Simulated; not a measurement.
**CoSi: density, localisation and related maps**

Input file:

```
crystal:
  lattice:
    - [2.781334, 2.781334, 0.0]
    - [2.781334, 0.0, 2.781334]
    - [2.781334, 0.0, -2.781334]
  atoms:
    - { symbol: Co, position: [0.0, 0.0, 0.0], spin: 0.6 }
    - { symbol: Co, position: [0.0, 0.5, 0.5], spin: -0.6 }
    - { symbol: Si, position: [0.5, 0.25, 0.75] }
    - { symbol: Si, position: [0.5, 0.75, 0.25] }
magnetization:
  spin_polarized: true
kpoints:
  mp_grid: { grid: [13, 13, 13] }
scf:
  occupations: { method: fermi_dirac, width: 0.03 }
  lower_state_search: "off"
hamiltonian:
  xc: pbe
  pseudopotentials: { kind: paw }
output:
  forces: true
  stress: true
  eigenvalues: true
  populations: true
  write_density: true
  write_potential: true
  elf: true
  volumetric_format: npy
```

Run with:

```sh
dft run input.yaml --threads 2 --pin off --max-ram 6144MiB --backend cpu --events-out ev --progress --plain --runs-dir out
```

Space group Pm-3m; a structure from a database of computed crystals, not necessarily the ambient phase; the SCF solution may not be the lowest one; the program warned that a starting moment wasn't kept; spin-polarised, but the moments vanished.

All numbers below come from DFT, PBE, PAW with the program's default frozen-core files, scalar-relativistic.

In a PAW calculation such maps are meaningful between the atoms, not at the nuclei.

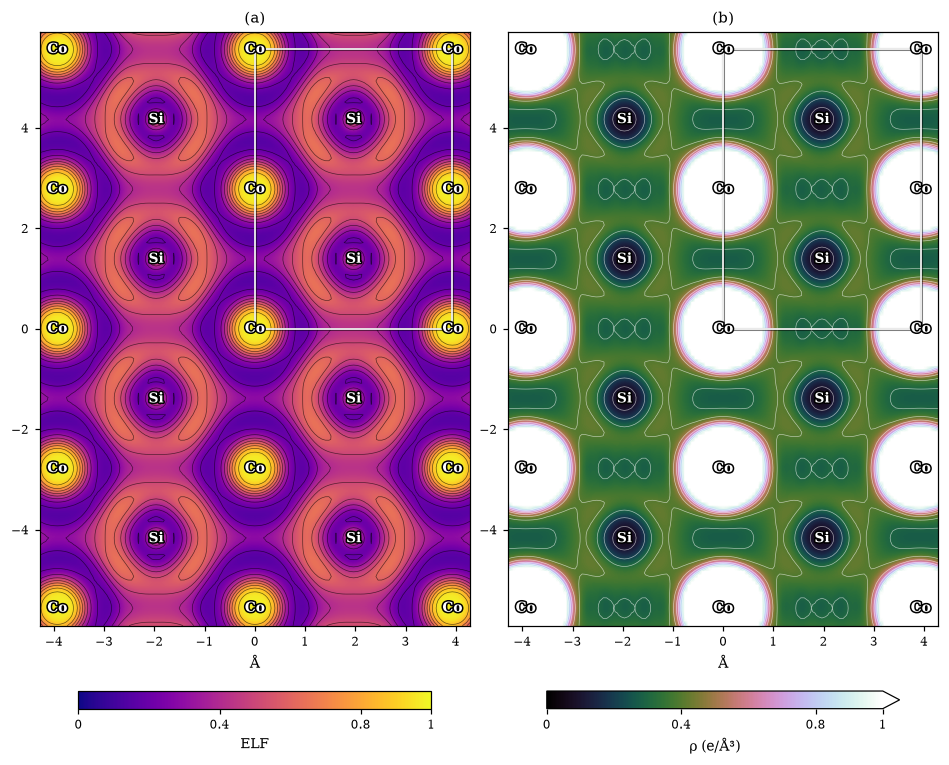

Figure 1. (a) electron localisation function; (b) valence electron density on the (011) plane of the calculation cell.

Question: Describe what can be read from this map.

Answer:
- Atoms in the plane: Co and Si.
- Co–Si (2.41 Å): ρ is about 0.41 e/Å³ halfway; the ELF peaks at about 0.65 in the valence shell of Si, 0.9 Å from its nucleus, and is about 0.45 at the midpoint.
- Between the atoms the lowest density in this plane is 0.27 e/Å³.
- The features right at Co lie inside the PAW spheres, where the map follows smoothed inner orbitals and isn't to be read closely.

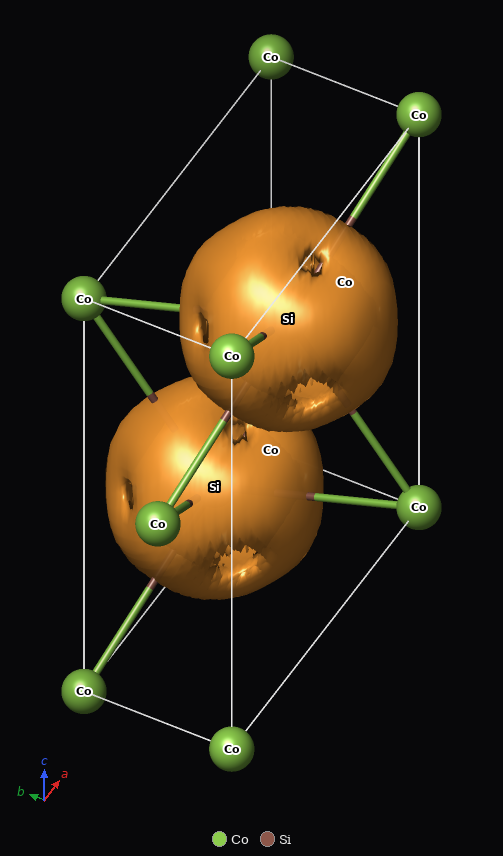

Figure 2. Isosurface of the ELF at 0.55 (orange), seen slightly off an axis. Core shells and regions of very low density are left out. Sticks mark near contacts.

Question: Describe the localisation domains.

Answer: The surface consists of two regions wrapped around Si (the valence shell of each), counted in one cell of 4 atoms. Any copies at cell faces, edges or corners count once.

Run time: the run behind this (4 atoms in its input) took 12 s of wall time on 2 threads of Intel Xeon Platinum 8488C (Sapphire Rapids), with a peak memory of 0.51 GiB. The host was shared, and the program was a development build.
